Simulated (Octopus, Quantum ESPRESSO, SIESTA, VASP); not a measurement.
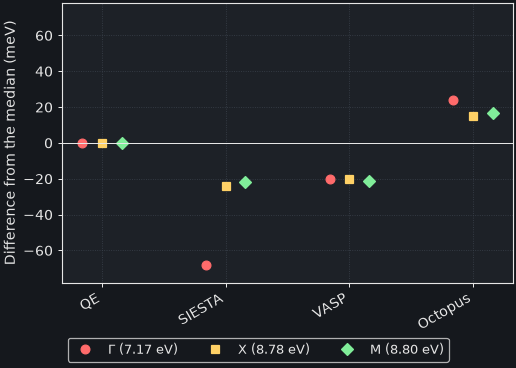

Lowest conduction level at each named k point, counted from the valence-band top at R, for cubic perovskite-type CsCaF3, space group Pm-3m, 5 atoms in the cell; cubic a = 4.521 Å. Four programs ran PBE (no spin polarisation, no spin-orbit coupling) on the same cell and 6×6×6 k mesh. The plot shows each result less the median of the plane-wave and real-space runs, which the legend gives.

**What spread should one expect between these programs?**

The plane-wave and real-space programs (Quantum ESPRESSO, Octopus and VASP) agree within 45 meV at these points. SIESTA departs by up to −68 meV (at Γ).

```
         program             kind  valence electrons  Γ (eV)  X (eV)  M (eV)
Quantum ESPRESSO      plane waves                 40   7.173   8.783   8.805
          SIESTA      local basis                 40   7.105   8.759   8.783
            VASP      plane waves                 40   7.153   8.763   8.784
         Octopus  real-space grid                 40   7.197   8.798   8.822
```

Settings. SSSP 1.3 efficiency PBE, 748 eV cutoff, Fermi-Dirac smearing of 0.05 eV (Quantum ESPRESSO 7.5). PseudoDojo 0.4 standard (PBE files), Fermi-Dirac smearing of 0.05 eV (SIESTA). VASP PAW PBE potentials, release 64 (Cs_sv, Ca_sv, F), 520 eV cutoff, Fermi-Dirac smearing of 0.05 eV (VASP 6.6.1). pseudodojo_pbe (PseudoDojo 0.5, PBE), Fermi-Dirac smearing of 0.05 eV (Octopus 16.4).

LDA, GGA and most meta-GGA functionals understate gaps. The cell comes from a database of computed structures, and whether it is the stable form of this composition wasn't checked. SIESTA: the basis of atomic orbitals isn't converged, which shifts gaps and empty levels.

Wall-clock times with 5 atoms in the input: PBE single point in Quantum ESPRESSO, 36 s on 2 MPI ranks. The hosts were shared with other jobs.
